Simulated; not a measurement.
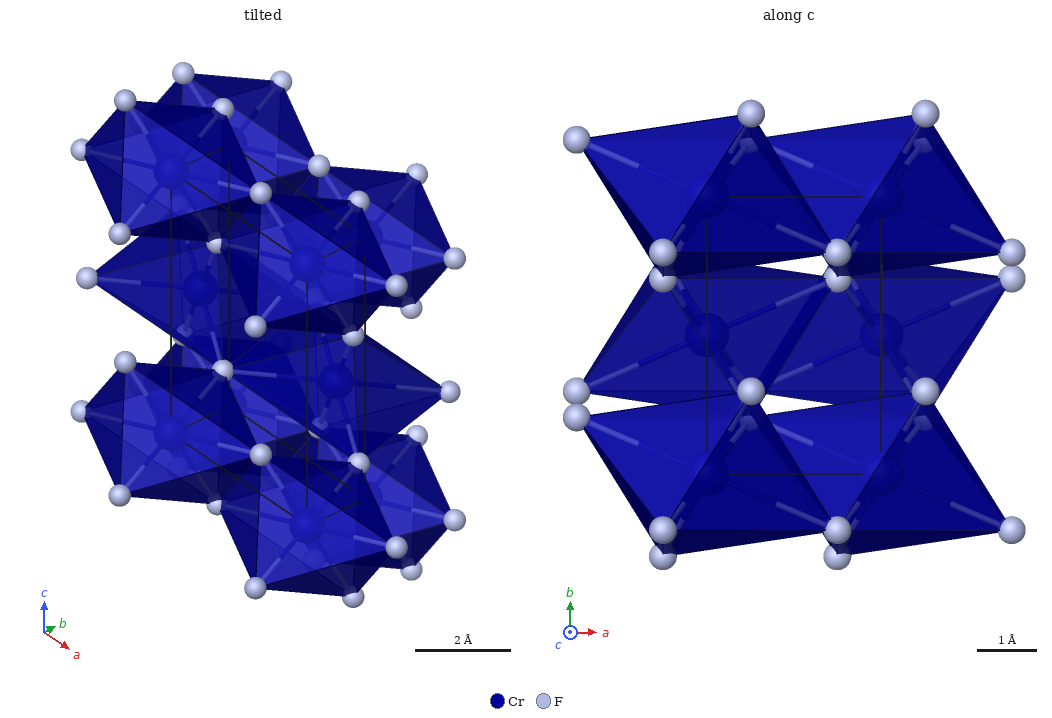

The crystal in a polyhedral representation, seen slightly off an axis and along the c axis. The frame is the conventional unit cell; atoms at its boundary are shown with their periodic copies. Some atoms of the next cells are drawn as well. Cell: a = 3.50 Å, b = 4.72 Å, c = 5.56 Å, α = 90.00°, β = 122.27°, γ = 90.00°.

The structure is a structure as deposited in the Crystallography Open Database, scaled to 99.9 % of the listed volume; no relaxation was done. It went into a calculation with the program.

**State composition, symmetry and coordination.**

The material is CrF2. Space group: P2_1/c (No. 14). Lattice: primitive monoclinic. One cell contains 2 Cr, 4 F, 6 atoms in all. The polyhedra are CrF6 octahedra; they share corners and edges. About every Cr there are six F in a distorted octahedral arrangement at about 2.0 to 2.4 Å. Each F has three Cr at about 2.0 to 2.4 Å. The bonds build a three-dimensional framework.

Level of theory and settings: DFT, PAW plane waves, PBE+U, plane-wave cutoff 420 eV, k-points about 0.36 Å⁻¹ apart, cold smearing of 0.029 eV, U_eff = 3.25 eV on Cr d, collinear spins.

**Which atoms carry magnetic moments in this run, and how do they order?**

The state reached is ferromagnetic. Sizes: Cr 3.1 μB; net moment 8.0 μB in the run's cell of 6 atoms.

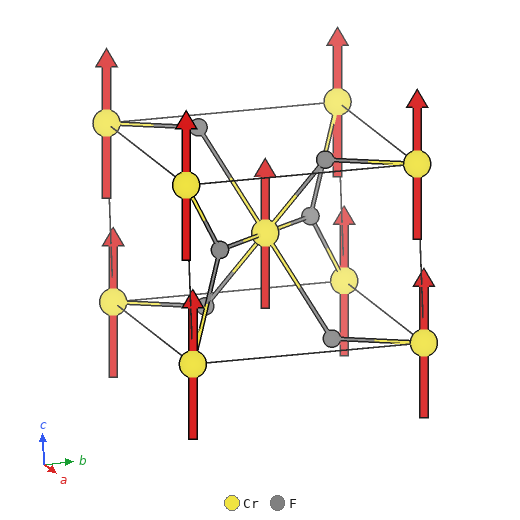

Site moments above 0.25 μB as arrows, small induced ones on non-metal atoms left out (red along the largest or up, blue against, purple across). The run's cell of 6 atoms is drawn, so axes and origin can differ from the first picture.

**How large a gap does the method give, if there is one?**

A semiconductor at this level, with a gap of 1.77 eV on the k-mesh.

**What does a Bader analysis give?**

Cr +1.58 e; F -0.79 e.

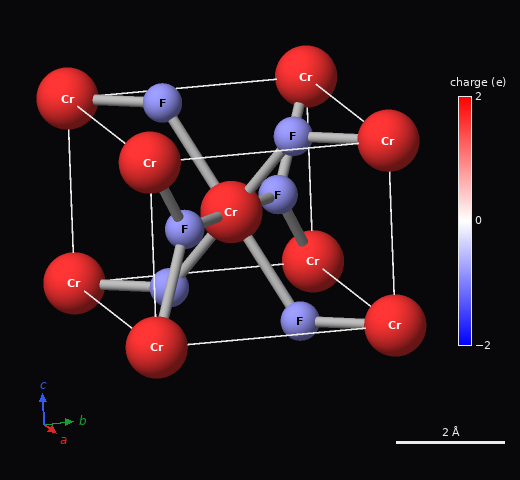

The atoms coloured by those charges. The run's cell of 6 atoms is drawn, so axes and origin can differ from the first picture.

**Is the structure in equilibrium?**

No. The largest force is 0.18 eV/Å, on F. The pressure is 7.3 GPa, so the cell would expand.

Timing: the run behind this (6 atoms in its input) took 76 s (wall time) on one thread (processor not recorded). The program was a development build.
